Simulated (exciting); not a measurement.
# MoP (P-6m2) in exciting: single point with PBE

Aim: the single point of MoP with PBE.

Everything below comes from runs of exciting sodium. Logs are shortened: lines on timing, memory, paths and dates and some standing lists are left out, and cuts for length are marked.

**1. Starting point**

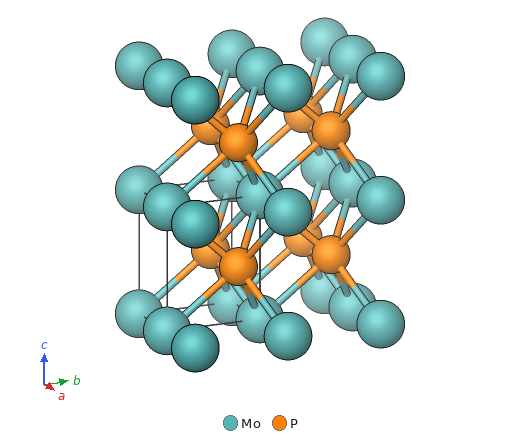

The structure, seen slightly off an axis (molybdenum teal, phosphorus orange).

**2. Single point, PBE**

The input, input.xml:

```xml
<input>
  <title>MoP</title>
  <structure speciespath="./" tshift="false">
    <crystal scale="1">
      <basevect>6.090587299669 0.000000000000 0.000000000000</basevect>
      <basevect>-3.045293649834 5.274603325485 0.000000000000</basevect>
      <basevect>0.000000000000 0.000000000000 6.030116063681</basevect>
    </crystal>
    <species speciesfile="Mo.xml" rmt="2.3">
      <atom coord="0.000000000000 0.000000000000 0.000000000000"/>
    </species>
    <species speciesfile="P.xml" rmt="2">
      <atom coord="0.333333333300 0.666666666700 0.500000000000"/>
    </species>
  </structure>
  <groundstate do="fromscratch" ngridk="10 10 8" rgkmax="7.8" gmaxvr="14" lmaxapw="10" lmaxmat="10" lmaxvr="8" xctype="GGA_PBE" stype="Gaussian" swidth="0.00040424" nempty="14" ValenceRelativity="iora*" epsengy="1e-05" epspot="1e-05" maxscl="60" tforce="true" outputlevel="low"/>
</input>
```

Potentials or basis: all-electron LAPW+lo, shipped species files, valence relativity iora*.

On the command line:

```
$ OMP_NUM_THREADS=1 exciting_smp
```

INFO.OUT:

```text
================================================================================
EXCITING SODIUM started
[... 10 lines left out ...]

 Lattice vectors (cartesian) :
      6.0905872997      0.0000000000      0.0000000000
     -3.0452936498      5.2746033255      0.0000000000
      0.0000000000      0.0000000000      6.0301160637

 Reciprocal lattice vectors (cartesian) :
      1.0316222390      0.5956073774     -0.0000000000
      0.0000000000      1.1912147548      0.0000000000
      0.0000000000     -0.0000000000      1.0419675576

 Unit cell volume                           :     193.7200837066
 Brillouin zone volume                      :       1.2804568772

 Species :    1 (Mo)
     parameters loaded from                 :    Mo.xml
     name                                   :    molybdenum

     atomic positions (lattice) :
       1 :   0.00000000  0.00000000  0.00000000

 Species :    2 (P)
     parameters loaded from                 :    P.xml
     name                                   :    phosphorus

     atomic positions (lattice) :
       1 :   0.33333333  0.66666667  0.50000000

 Total number of atoms per unit cell        :       2

 Spin treatment                             :    spin-unpolarised

 Number of Bravais lattice symmetries       :      24
 Number of crystal symmetries               :      12

 k-point grid                               :      10   10    8
 Total number of k-points                   :     110
 k-point set is reduced with crystal symmetries

 R^MT_min * |G+k|_max (rgkmax)              :       7.80000000

 G-vector grid sizes                        :      30    30    27
 Total number of G-vectors                  :    8961

 Total nuclear charge                       :     -57.00000000
 Total electronic charge                    :      57.00000000

 Number of empty states                     :      14
 Total number of valence states             :      24

 Exchange-correlation type                  :      20
     Perdew-Burke-Ernzerhof, Phys. Rev. Lett. 77, 3865 (1996)
     Generalised gradient approximation (GGA)

 Smearing scheme                            :    Gaussian
 Smearing width                             :       0.00040424

++++++++++++++++++++++++++++++++++++++++++++++++++++++++++++++++++++++++++++++++
+ Ending initialization                                                        +
++++++++++++++++++++++++++++++++++++++++++++++++++++++++++++++++++++++++++++++++

********************************************************************************
* Groundstate module started                                                   *
********************************************************************************
 Output level for this task is set to low

++++++++++++++++++++++++++++++++++++++++++++++++++++++++++++++++++++++++++++++++
[... 5 lines left out ...]
+ SCF iteration number :    1                                                  +
++++++++++++++++++++++++++++++++++++++++++++++++++++++++++++++++++++++++++++++++
 Total energy                               :     -4380.72312742
 _______________________________________________________________
 Fermi energy                               :         0.49710243
 DOS at Fermi energy (states/Ha/cell)       :        27.62502795
 Electron charge: Core leakage              :         0.00102533

++++++++++++++++++++++++++++++++++++++++++++++++++++++++++++++++++++++++++++++++
+ SCF iteration number :    2                                                  +
++++++++++++++++++++++++++++++++++++++++++++++++++++++++++++++++++++++++++++++++
 Total energy                               :     -4390.19923268
 _______________________________________________________________
 Fermi energy                               :         0.47220832
 DOS at Fermi energy (states/Ha/cell)       :        26.00745529
 Electron charge: Core leakage              :         0.00104522
[... 169 lines left out ...]
 RMS change in effective potential (target) :  0.240280E-08  ( 0.100000E-04)
 Absolute change in total energy   (target) :  0.293554E-06  ( 0.100000E-04)
 Charge distance                   (target) :  0.128359E-08  ( 0.100000E-04)
 Abs. change in max-nonIBS-force   (target) :   0.00000      ( 0.500000E-04)

++++++++++++++++++++++++++++++++++++++++++++++++++++++++++++++++++++++++++++++++
| Convergency criteria checked for the last 2 iterations                       +
| Convergence targets achieved. Performing final SCF iteration                 +
++++++++++++++++++++++++++++++++++++++++++++++++++++++++++++++++++++++++++++++++
 Total energy                               :     -4391.74004035
 _______________________________________________________________
 Fermi energy                               :         0.46513943
 DOS at Fermi energy (states/Ha/cell)       :        19.33649417
 Electron charge: Core leakage              :         0.00102199

++++++++++++++++++++++++++++++++++++++++++++++++++++++++++++++++++++++++++++++++
+ Self-consistent loop stopped                                                 +
++++++++++++++++++++++++++++++++++++++++++++++++++++++++++++++++++++++++++++++++
 STATE.OUT is written

--------------------------------------------------------------------------------
- Writing atomic positions and forces                                          -
--------------------------------------------------------------------------------

 Atomic positions (lattice) :
 atom     1  Mo  :     0.00000000    0.00000000    0.00000000
 atom     2   P  :     0.33333333    0.66666667    0.50000000

 Total atomic forces including IBS (cartesian) :
 atom     1  Mo  :     0.00000000   -0.00000000    0.00000000
 atom     2   P  :     0.00000000    0.00000000    0.00000000

 Atomic force components including IBS (cartesian) :
 atom     1  Mo  :     0.00000000    0.00000000    0.00000000   HF force
                 :    -0.00000000   -0.00000000    0.00000000   core correction
                 :    -0.00000000   -0.00000000    0.00000000   IBS correction
 atom     2   P  :    -0.00000000    0.00000000    0.00000000   HF force
                 :     0.00000000    0.00000000    0.00000000   core correction
                 :     0.00000000    0.00000000    0.00000000   IBS correction

********************************************************************************
* Groundstate module stopped                                                   *
********************************************************************************

================================================================================
| EXCITING SODIUM stopped                                                      =
================================================================================
```

EVALCORE.OUT:

```text
Species :    1 (Mo), atom :    1
 n =  1, l =  0, k =  1 :   -727.5498125
 n =  2, l =  0, k =  1 :   -102.2467410
 n =  2, l =  1, k =  1 :   -94.01328834
 n =  2, l =  1, k =  2 :   -90.09722769
 n =  3, l =  0, k =  1 :   -16.92804988
 n =  3, l =  1, k =  1 :   -13.79555363
 n =  3, l =  1, k =  2 :   -13.15068984
 n =  3, l =  2, k =  2 :   -7.615438266
 n =  3, l =  2, k =  3 :   -7.493325701

Species :    2 (P), atom :    1
 n =  1, l =  0, k =  1 :   -75.93088471
 n =  2, l =  0, k =  1 :   -5.744127957
 n =  2, l =  1, k =  1 :   -3.946940360
 n =  2, l =  1, k =  2 :   -3.913277682
```

Wall time 1.9 min (1 thread of Arm Neoverse V1, shared host); peak memory 0.12 GiB.

What came out:

```yaml
Free_energy: -119505.3346 eV
Band_gap_on_the_k_mesh: none (metal or under the smearing width)
```

Levels at points of the mesh, in eV from the Fermi level:
| k point | band 8 | band 9 | band 10 | band 11 | band 12 | band 13 |
| --- | --- | --- | --- | --- | --- | --- |
| (0.00, 0.00, 0.00) | -3.31 | -0.71 | 0.26 | 0.26 | 4.13 | 4.13 |
| (0.50, 0.00, 0.00) | -3.74 | -1.28 | -0.43 | 1.72 | 2.36 | 4.64 |
| (0.00, 0.00, 0.50) | -2.73 | -1.68 | -1.68 | 1.32 | 2.93 | 2.93 |
| (0.50, 0.00, 0.50) | -4.44 | -1.04 | 1.43 | 1.83 | 3.55 | 5.06 |
